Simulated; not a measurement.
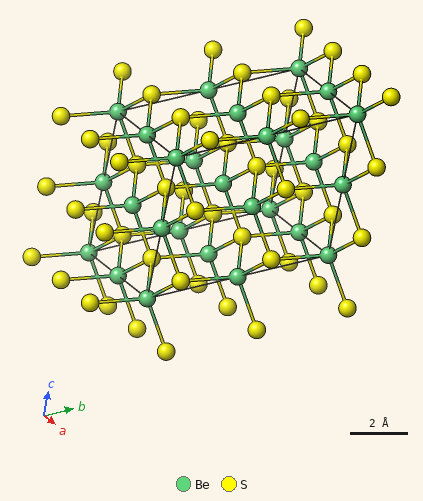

Starting frame of a dynamics run of a 16-atom cell of BeS (set up in F-43m). A ball-and-stick model of the reduced simulation cell, seen slightly off an axis. Bonds to atoms that aren't drawn are left out. Lengths and directions refer to the drawn axes.

All numbers below come from an electronic-structure code, DFT PBEsol, scalar-relativistic, plane waves, PAW.

Input file:
```yaml
crystal:
  lattice:
    - [-4.8821201414, 4.8821201414, 0.0]
    - [-4.8821201414, 0.0, 4.8821201414]
    - [0.0, 4.8821201414, 4.8821201414]
  atoms:
    - { symbol: Be, position: [0.0, 0.0, 0.0] }
    - { symbol: Be, position: [0.5, 0.0, 0.0] }
    - { symbol: Be, position: [0.0, 0.5, 0.0] }
    - { symbol: Be, position: [0.0, 0.0, 0.5] }
    - { symbol: Be, position: [0.5, 0.5, 0.0] }
    - { symbol: Be, position: [0.5, 0.0, 0.5] }
    - { symbol: Be, position: [0.0, 0.5, 0.5] }
    - { symbol: Be, position: [0.5, 0.5, 0.5] }
    - { symbol: S, position: [0.625, 0.625, 0.125] }
    - { symbol: S, position: [0.125, 0.625, 0.125] }
    - { symbol: S, position: [0.625, 0.125, 0.125] }
    - { symbol: S, position: [0.625, 0.625, 0.625] }
    - { symbol: S, position: [0.125, 0.125, 0.125] }
    - { symbol: S, position: [0.125, 0.625, 0.625] }
    - { symbol: S, position: [0.625, 0.125, 0.625] }
    - { symbol: S, position: [0.125, 0.125, 0.625] }
basis:
  ecutwfc: 420
kpoints:
  mp_grid: { grid: [2, 2, 2], shift: [0.5, 0.5, 0.5] }
hamiltonian:
  xc: pbesol
scf:
  occupations: { method: fermi_dirac, width: 0.0689 }
  lower_state_search: "off"
  convergence: { dr2_threshold: 1.0e-07 }
output:
  forces: true
  stress: true
md:
  timestep: 6.0
  n_steps: 30
  ensemble: npt_langevin
  temperature: 800.0
  initial_velocities: maxwell_boltzmann
  seed: 83565
  friction: 0.02
  pressure: 0.0
```

Command:
```bash
dft run input.yaml --threads 4 --pin off --max-ram 5120MiB --backend cpu --events-out ev --progress --plain --runs-dir out
```

Q: Predict how the run goes.

A: The mean temperature in the second half is 769 K (standard deviation 159 K). The potential energy in the second half lies on average 103 meV per atom above the first frame. The mean pressure there is 2.5 GPa. The volume ends −3.6 % from the start. Root-mean-square distances from the starting positions over the second half, with the common drift of all atoms taken out: Be 0.21 Å, S 0.18 Å. That is small against the typical shortest distance between atoms in the first frame, about 2.1 Å: the atoms vibrate about their sites and the arrangement holds. The conserved quantity moves between −2.8 and 6.5 meV per atom from its start, in jumps that begin near 0 fs. That is too much for reliable dynamics. The time step of 6 fs is long for the fastest vibrations here (lightest element beryllium).

Along the run (each row but the first and the last is the mean over the interval that it begins):

```csv
time (fs),potential energy (meV/atom),T (K),p (GPa)
0.0,0.0,750,-1.8
18.0,52.2,456,-0.9
36.0,66.8,446,-1.0
54.0,72.2,656,-0.5
72.0,116.4,609,0.7
90.0,92.5,590,0.6
108.0,113.8,680,2.4
126.0,100.3,822,3.0
144.0,109.4,801,3.6
162.0,90.8,1002,2.7
180.0,128.9,627,3.0
```

The paths of the atoms, magnified 2 times:

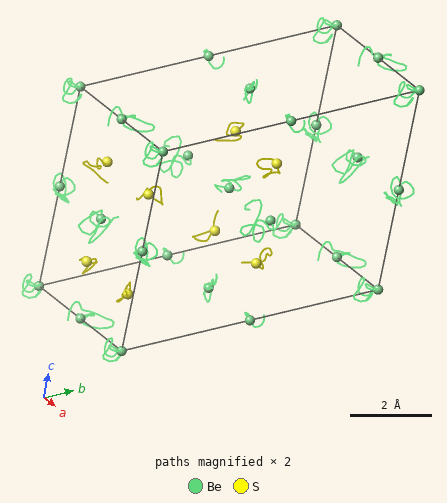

Cost: 16 s on 4 threads of AMD EPYC 9R45 96-Core Processor (Zen 5), with other jobs on the host, peak memory 0.61 GiB.
